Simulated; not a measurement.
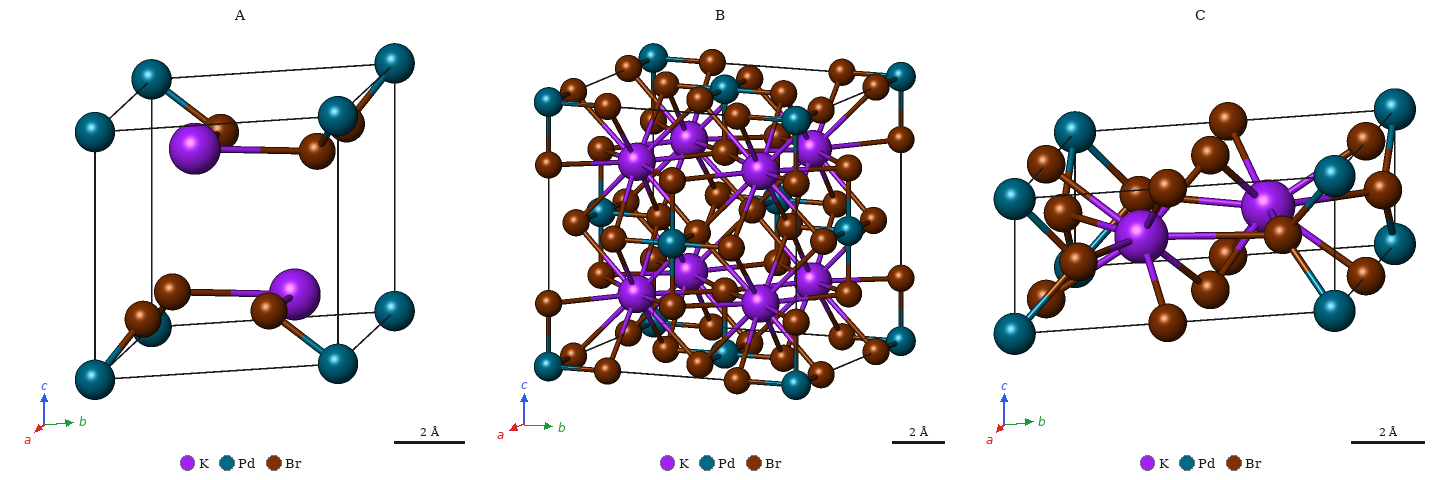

Three structures of K2PdBr6, each relaxed to rest (conventional cells in solid outline, small ones repeated, each panel with its own scale). Method: DFT PBE, scalar-relativistic, plane waves, PAW, without spin polarisation.

> Give the type and space group of each panel.

A: 9 atoms a cell on a primitive hexagonal lattice, P-3m1; B: 36 atoms a cell on a face-centred cubic lattice, Fm-3m; C: 9 atoms a cell on a primitive hexagonal lattice, P-62m.

> Rank them by energy, lowest first.

B, then A (+32 meV/atom) and C (+247 meV/atom), energies at zero smearing.

> Collect the results in a table.

| panel | structure | E − E(lowest) (meV/atom) | volume (Å³/atom) | gap (eV) |
| --- | --- | --- | --- | --- |
| B | Fm-3m | 0 | 32.4 | 0.50 |
| A | P-3m1 | 32 | 37.6 | 0.81 |
| C | P-62m | 247 | 32.0 | 0.27 |

Some of these may be structure types tried for this composition rather than known phases, and the most stable form need not be among them. Gaps are taken on the k-mesh or band path of each run.

Timing: 3 timed runs behind this (PBE cell relaxation; inputs of 9 atoms) took 35 s to 5.5 min of wall time each, on one thread of Arm Neoverse V1. Launch command: `dft run input.yaml --threads 1 --pin off --max-ram 2560MiB --backend cpu --events-out ev --progress --plain --runs-dir out`. The hosts were shared, and the program was a development build.
